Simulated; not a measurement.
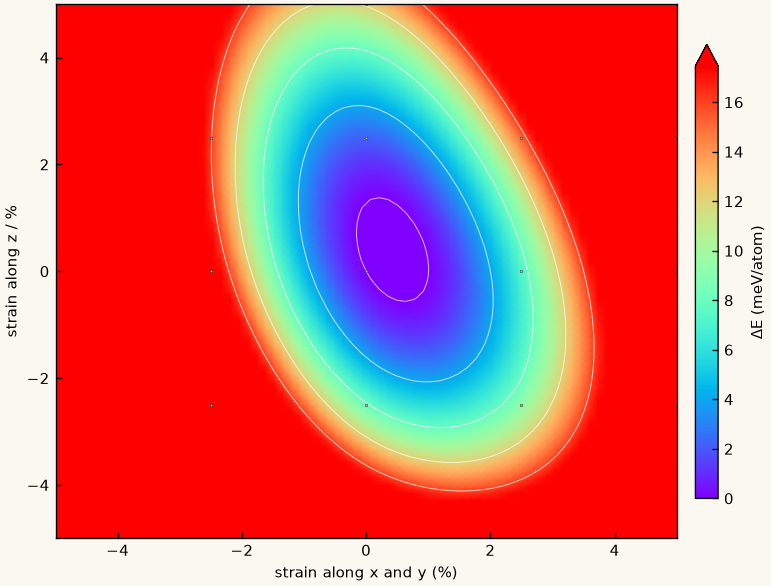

MgSe (Fm-3m, No. 225; 2 atoms in the cell). The cell is strained homogeneously, by one strain along x and y and another along z, with fractional coordinates fixed (x, y and z along the cube axes). Coordinates scanned: (1) strain along x and y; (2) strain along z. Grid: 5 × 5 points. Energies: meV/atom, counted from the lowest grid point. The reference cell is the one listed in the database, not relaxed at this level. Computed with an electronic-structure code, DFT r2SCAN, scalar-relativistic, plane waves, PAW. Settings: cutoff 500 eV, k-mesh 8×8×8, gaussian smearing 0.05 eV, no spin polarisation.

In the figure: a smooth colour map with a few white contour lines, dots at the grid points, one colour for all values above the top of the scale. Between grid points the surface is interpolated.

**Estimate the clamped-ion elastic constants that this map fixes.**

With the cell volume of 40.5 Å³, the curvatures of the interpolated surface at its minimum give C₁₁ + C₂₂ + 2C₁₂ ≈ 320 GPa, C₃₃ ≈ 125 GPa and C₁₃ + C₂₃ ≈ 74 GPa (clamped ions, Cartesian axes of the cell). A stretch of 1 % along z with free sides (kept equal in x and y) would change the in-plane lengths by about −0.23 %.
